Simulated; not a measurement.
Read the following structure.

```xyz
4
Lattice="4.0057 0.0000 0.0000 0.0000 4.0057 0.0000 0.0000 0.0000 5.5759" Properties=species:S:1:pos:R:3 pbc="T T T"
Zn    0.0000    0.0000    0.0000
Se    2.0028    0.0000    1.3940
Zn    2.0028    2.0028    2.7880
Se    0.0000    2.0028    4.1819
```

Question: Summarise the structure in words.

Answer: Its composition is ZnSe. The lattice is body-centred tetragonal and the space group I-4m2 (No. 119). Atoms per cell: 4 (2 Zn, 2 Se). The polyhedra are ZnSe4 tetrahedra; they share corners. Zn bonds to four Se in a tetrahedral arrangement at 2.44 Å. Each Se has four Zn in a tetrahedral arrangement at 2.44 Å. The bonds build a three-dimensional framework.

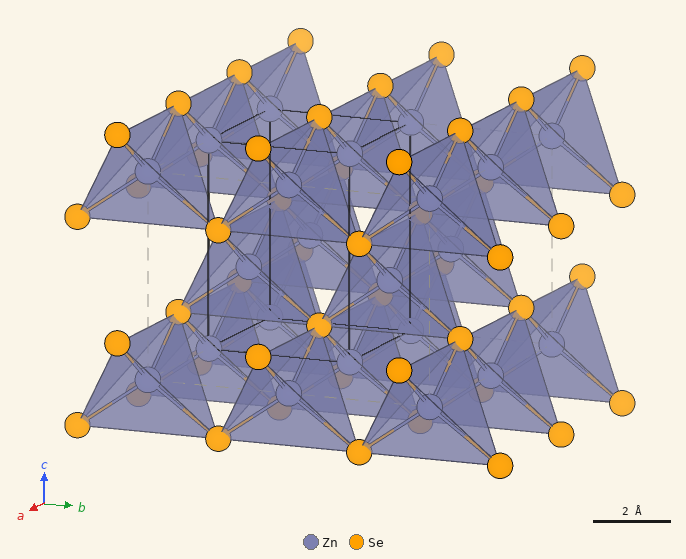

Shown here is a polyhedral view of the crystal, taken slightly off an axis. Shown are 2×2×1 repeats of the conventional unit cell, one of them outlined in solid lines. Some atoms of the next cells are drawn as well.

The model was built from a structure as deposited in the Crystallography Open Database. The cell was then strained or its atoms displaced on purpose. A calculation with the program used it as input.

The HSE06 single point behind this (2 atoms in its input) took 17 s of wall time on 4 threads of AMD EPYC 9R45 (Zen 5), with a peak memory of 1.6 GiB. Command: `dft run input.yaml --threads 4 --pin off --max-ram 5529MiB --backend cpu --events-out ev --progress --plain --runs-dir out`. The host was shared, and the program was a development build.
